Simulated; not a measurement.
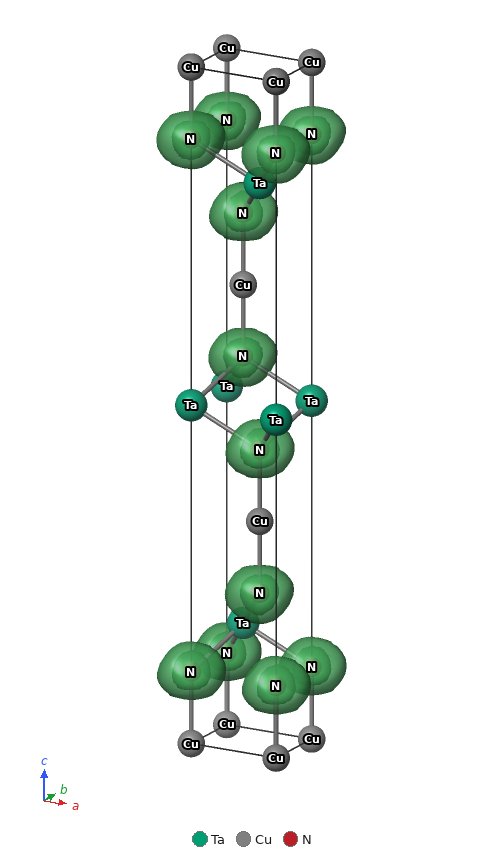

TaCuN2. Isosurface of the ELF at 0.75 (green), seen slightly off an axis. Only the valence region is drawn (cores and ρ < 0.01 e/Å³ removed). Sticks mark near contacts.

Space group R-3m; computed without spin polarisation.

Theory: DFT r2SCAN, scalar-relativistic, plane waves, PAW.

Core electrons are frozen (PAW), and the valence fields are smoothed inside the atomic spheres.

```
Ta Cu N
1.0
     3.13919    0.00000    0.00000
    -1.56959    2.71862    0.00000
     0.00000    0.00000   17.38824
Ta Cu N
3 3 6
Direct
  0.33333 0.66667 0.16667
  0.00000 0.00000 0.50000
  0.66667 0.33333 0.83333
  0.00000 0.00000 0.00000
  0.66667 0.33333 0.33333
  0.33333 0.66667 0.66667
  0.00000 0.00000 0.10611
  0.66667 0.33333 0.43945
  0.33333 0.66667 0.77278
  0.66667 0.33333 0.22722
  0.33333 0.66667 0.56055
  0.00000 0.00000 0.89389
```

Q: What do the ELF domains correspond to?

A: The ELF exceeds this value in six regions wrapped around N (the valence shell of each), counted in one cell of 12 atoms. Any copies at cell faces, edges or corners count once. Along the contacts the grid gives the following. Cu–N (1.85 Å): the ELF peaks at about 0.85 in the valence shell of N, 0.6 Å from its nucleus, and is about 0.30 at the midpoint. Ta–N (2.10 Å): the ELF peaks at about 0.80 in the valence shell of N, 0.6 Å from its nucleus, and drops to about 0.25 between the two atoms; no shared electron pair shows on this line.

Q: Does the calculation give a band gap?

A: It is gapped, with a Kohn–Sham gap of 0.75 eV at the computed k-points (the band edges may lie off the mesh, which would make the gap smaller).

Cost: a run of the r2SCAN cell relaxation behind this (4 atoms in its input) took 2.7 min of wall time on one thread of Intel Xeon Platinum 8375C (Ice Lake). Launch command: `dft run input.yaml --threads 1 --pin off --max-ram 2560MiB --backend cpu --events-out ev --progress --plain --runs-dir out`. The host was shared, and the program was a development build.
